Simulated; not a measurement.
**Energy of GaSb along a strain of the cell**

System: GaSb (4 atoms in the cell).
Method: DFT PBE, scalar-relativistic, plane waves, PAW, no spin polarisation.

The 5 runs differ only in the geometry, by a strain of the cell at fixed fractional positions. Against run 3, the strain is εzz = η. The structure derives from a Materials Project entry.

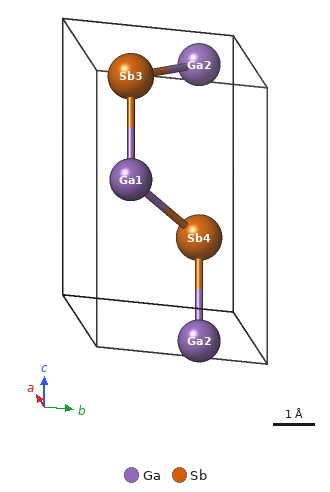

Figure 1. The structure of run 3 (ball-and-stick view of the cell of the calculation, seen at an oblique angle; atoms are numbered from 1 in the order of the input).

**Input of run 3**
```yaml
crystal:
  lattice:
    - [4.511196192, 0.0, 0.0]
    - [-2.255598096, 3.9068105037, 0.0]
    - [0.0, 0.0, 7.2162039217]
  atoms:
    - { symbol: Ga, position: [0.6666666667, 0.3333333333, 0.5003538058] }
    - { symbol: Ga, position: [0.3333333333, 0.6666666667, 0.0003538058] }
    - { symbol: Sb, position: [0.6666666667, 0.3333333333, 0.8745461942] }
    - { symbol: Sb, position: [0.3333333333, 0.6666666667, 0.3745461942] }
basis:
  ecutwfc: 420
kpoints:
  mp_grid: { grid: [12, 12, 8] }
hamiltonian:
  xc: pbe
scf:
  occupations: { method: gaussian, width: 0.15 }
output:
  forces: true
  stress: true
  eigenvalues: true
```

Command:
```bash
dft run input.yaml --threads 2 --pin off --max-ram 5120MiB --backend cpu --events-out ev --progress --plain --runs-dir out
```

Run 4 differs from it as follows:
```diff
-    - [0.0, 0.0, 7.2162039217]
+    - [0.0, 0.0, 7.3244469805]
```

**Results, with one run withheld**

| run | strain parameter η (%) | free energy per atom, from the lowest run given (meV) | pressure (GPa) |
| --- | --- | --- | --- |
| 1 | −3.0000 | 8.38 | −0.88 |
| 2 | −1.5000 | 1.34 | −1.60 |
| 3 | 0.0000 | 0.00 | −2.22 |
| 4 | 1.5000 | ? | ? |
| 5 | 3.0000 | 11.20 | −3.20 |

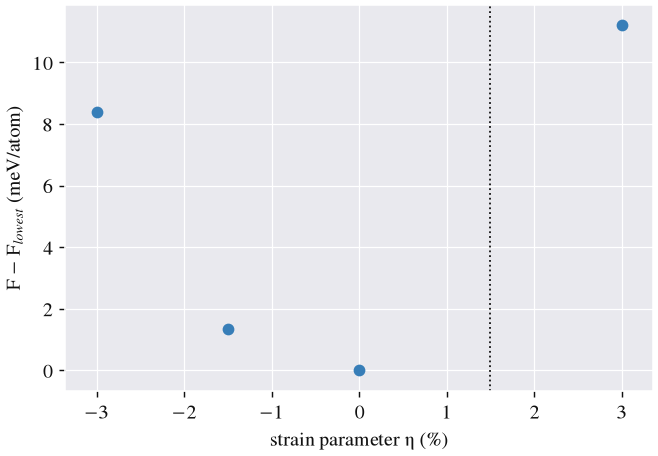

Figure 2. Free energy per atom of the runs given; the dotted line marks run 4.

What should run 4 give?

A quadratic polynomial in the coordinate, fitted to the 4 runs given, misses them by at most 0.23 meV per atom. With x = η + 0.3750, it reads F = −0.20395 − 0.33852 x + 1.104 x² (meV per atom). At run 4 it gives 3.04 meV per atom, and the run itself gives 3.53. The fit has its minimum at η = −0.2217 %.

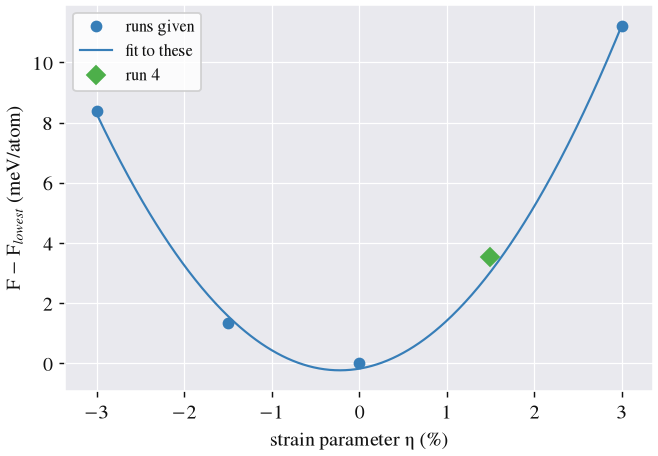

Figure 3. The fit and the withheld run.

**Output, shortened to warnings, some set-up lines, iterations and results (run 4)**
```
Basis set: ecut = 420 eV, 2539 PW (Γ), exchange–correlation on 64×64×100 points (8 copies of the dense FFT grid, shifted against one another)
Symmetry: 12 space group operations
k-points: 95 of 1152 (time reversal used)
Initial density: superposition of atomic densities (neutral atoms: chi_scale 0, normalization atom), corrected by the library's trained network
[...]
SCF iter   1: F=—  HF=-20535.540860 eV  |F-HF|=—  |Δ(HF+E_count)|=         —  Δρ=1.04e-3  dr2=2.22e-3  ethr=1.77e-3  ⟨swp⟩=6.1  Hψ=13064  notcnv=0
SCF iter   2: F=—  HF=-20535.538443 eV  |F-HF|=—  |Δ(HF+E_count)|=   2.42e-3  Δρ=7.98e-4  dr2=1.45e-3  ethr=3.97e-6  ⟨swp⟩=2.0  Hψ=6586  notcnv=0
SCF iter   3: F=—  HF=-20535.538421 eV  |F-HF|=—  |Δ(HF+E_count)|=   2.25e-5  Δρ=4.07e-4  dr2=4.27e-4  ethr=2.59e-6  ⟨swp⟩=2.0  Hψ=4760  notcnv=0
SCF iter   4: F=—  HF=-20535.538539 eV  |F-HF|=—  |Δ(HF+E_count)|=   1.18e-4  Δρ=3.21e-4  dr2=1.01e-4  ethr=7.63e-7  ⟨swp⟩=2.1  Hψ=5774  notcnv=0
SCF iter   5: F=—  HF=-20535.538513 eV  |F-HF|=—  |Δ(HF+E_count)|=   2.66e-5  Δρ=1.53e-4  dr2=2.37e-5  ethr=1.81e-7  ⟨swp⟩=2.0  Hψ=5774  notcnv=0
SCF iter   6: F=—  HF=-20535.538514 eV  |F-HF|=—  |Δ(HF+E_count)|=   1.70e-6  Δρ=2.95e-5  dr2=2.13e-6  ethr=4.23e-8  ⟨swp⟩=2.0  Hψ=4786  notcnv=0
SCF iter   7: F=—  HF=-20535.538516 eV  |F-HF|=—  |Δ(HF+E_count)|=   1.65e-6  Δρ=1.98e-5  dr2=2.97e-7  ethr=3.81e-9  ⟨swp⟩=2.0  Hψ=5775  notcnv=0
SCF iter   8: F=-20535.538516 eV  HF=-20535.538516 eV  |F-HF|=1.31e-10  |Δ(HF+E_count)|=   5.27e-8  Δρ=5.29e-6  dr2=2.87e-8  ethr=1.79e-10  ⟨swp⟩=8.7  Hψ=13077  notcnv=0
SCF 1 converged in 8 iterations: F = -20535.538516 eV  dr2 = 2.87e-8
SCF converged after 8 iterations
Free energy (F): -20535.538516 eV
Harris-Foulkes:  -20535.538516 eV  (|F-HF|=1.31e-10)
Internal energy: -20535.537115 eV  (E = F + TS)
E sigma→0 (E₀):  -20535.537815 eV
Entropy (-TS):   -0.001401 eV (-0.350 meV/atom)
Fermi energy:    6.330498 eV
--- Per-component energies (eV) ---
  E_band       = -591.389127
  E_kinetic    = 640.733630
  E_local      = -8158.941723  (includes V_loc(G=0)·N_el)
  E_nonlocal   = 1573.544242
  E_hartree    = 3735.415829
  E_xc         = -412.005233
  E_vxc        = -304.276534  (∫ρ·V_xc dr)
  E_paw        = -13129.231836  (= ΣΔE_a)
  E_vpaw       = -1813.295168  (= ΣTr[D̂ρ^β])
  E_aug_tail   = -0.000219  (compensation charges beyond the density's cutoff)
  E_ewald      = -4785.051804
  E_smearing   = -0.001401  (= −TS)
  E_closure    = 0.000000  (closes the sum)
  Σ components = -20535.538516   (vs F -20535.538516, Δ=0.00e0)
--- Forces (eV/Å), atoms counted from 1 ---
  atom   1  Ga    -0.00000000    -0.00000000    -0.09025097
  atom   2  Ga    -0.00000000     0.00000000    -0.09025097
  atom   3  Sb    -0.00000000    -0.00000000     0.09025012
  atom   4  Sb     0.00000000     0.00000000     0.09025012
  max |Σ_I F_I| component: 1.69e-6 eV/Å
--- Stress (GPa, compression-positive) ---
       -3.158695       0.000000      -0.000000
        0.000000      -3.158695      -0.000000
       -0.000000      -0.000000      -1.919557
  P = ⅓ Tr σ = -2.7456 GPa (-27.456 kbar)
```

Run times: 5 timed runs behind this (PBE single point; inputs of 4 atoms) took 21 to 28 s of wall time each (median 26 s), on 2 threads of Intel Xeon at 2.7 GHz. The hosts were shared, so the times are rough. The program was a development build.
